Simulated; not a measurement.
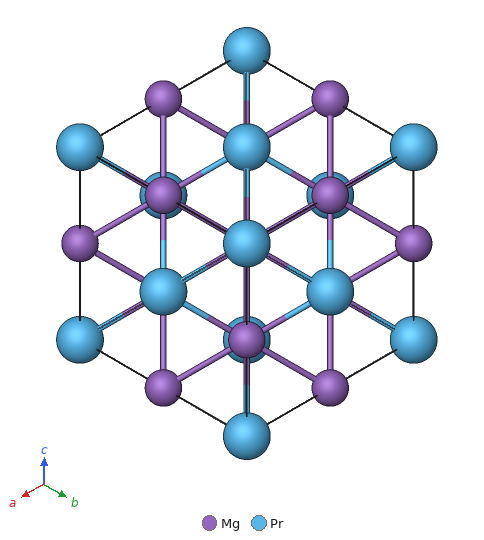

We look at a ball-and-stick model of the crystal along [111]. The conventional unit cell is outlined; an atom on or near a face, edge or corner is repeated at each equivalent position.

The lattice constants are a = 7.39 Å, b = 7.39 Å, c = 7.39 Å, α = 90.00°, β = 90.00°, γ = 90.00°.

The composition is PrMg$_{3}$.

Q: Identify the Bravais lattice.

A: Face-centred cubic.

Q: What is the topology of the bonding, in broad terms?

A: The bonds build a three-dimensional framework.

It goes back to a structure as deposited in the Crystallography Open Database. Earlier steps of the study may have refined or changed the cell and positions. A calculation with the program used it as input.

Run time: the run behind this (4 atoms in its input) took 9.2 s of wall time on 2 threads (processor not recorded). The program was a development build.
